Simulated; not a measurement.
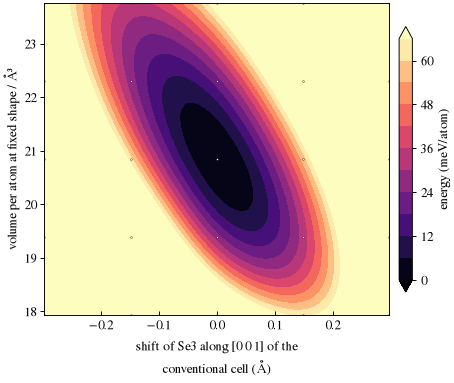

ZnSe (P4/nmm, No. 129; 4 atoms in the cell). The energy is mapped over a free internal coordinate and the cell. The first coordinate is: shift of Se3 along [0 0 1] of the conventional cell, Cartesian (0 0 1), its symmetry partners moved as symmetry demands (measured in the relaxed cell); the second: volume per atom at fixed shape. Nothing is relaxed (all other coordinates fixed). The grid has 5 × 5 points. Points are written as (first, second). All energies are given in meV/atom relative to the lowest grid point. Level of theory: DFT LDA, scalar-relativistic, plane waves, PAW. Settings: cutoff 520 eV, k-mesh 8×8×6 in the order of the run's cell vectors, gaussian smearing 0.05 eV, no spin polarisation.

The picture shows filled contours, dots at the grid points, one colour for all values above the top of the scale. Between grid points the surface is interpolated.

> Estimate the position of the minimum and the force constants in these coordinates.

The interpolated minimum is at the first coordinate ≈ 0.000 Å, volume per atom at fixed shape ≈ 20.84 Å³. The curvatures there are about 22 eV/Å² and 0.087 eV/(Å³)², with a cross term of about 0.99 eV/(Å·Å³) (per cell of 4 atoms). Round the minimum the valley is strongly tilted: raising the first coordinate shifts the best value of volume per atom at fixed shape downwards (coupling k₁₂/√(k₁₁k₂₂) about 0.7).

PAW datasets: the set soft_1.

Timing: the run behind this (4 atoms in its input) took 13 min on one thread of Arm Neoverse N1. Launch command: `dft run input.yaml --threads 1 --pin off --max-ram 2048MiB --backend cpu --events-out ev --progress --plain --runs-dir out`. The host was shared with other jobs. The program was a development build.
